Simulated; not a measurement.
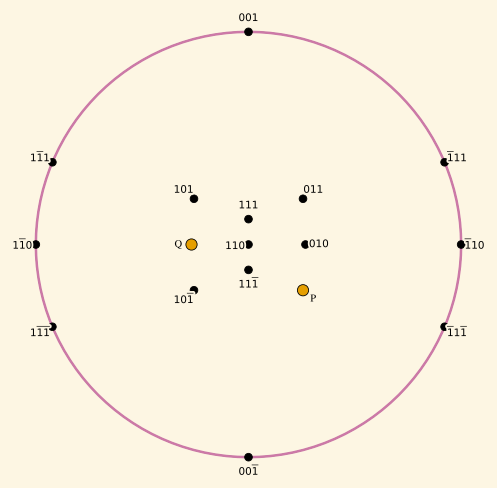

Stereographic projection of plane normals (upper hemisphere) centred on (1 1 0). Crystal: BaZnCO₃F₂, coordinates from a relaxation with DFT, PBE, plane waves, PAW. Geometry calculated from the standardised cell; symmetry tolerance 0.002 Å.

a = 4.903 Å, b = 4.903 Å, c = 10.123 Å, α = 90.00°, β = 90.00°, γ = 120.00°.

### Index the poles marked P, Q.

P is (0 1 −1), in four indices (0 1 −1 −1), 37.0° from the centre; Q is (1 0 0), in four indices (1 0 −1 0), 30.0° from the centre.

### Which zone does the coloured great circle trace?

The zone [1 1 0]: its poles satisfy h + k = 0.

### What is the angle between the normals of (0 1 0) and (0 0 −1), and what are their d_hkl = 1/|g|?

90.0°; d = 4.246 Å and 10.123 Å.

The PBE relaxation behind this (16 atoms in its input) took 28 s of wall time on one NVIDIA H100 GPU, with 2 threads of AMD EPYC 7R13 (Zen 3). The host was shared with other jobs. The program was a development build.
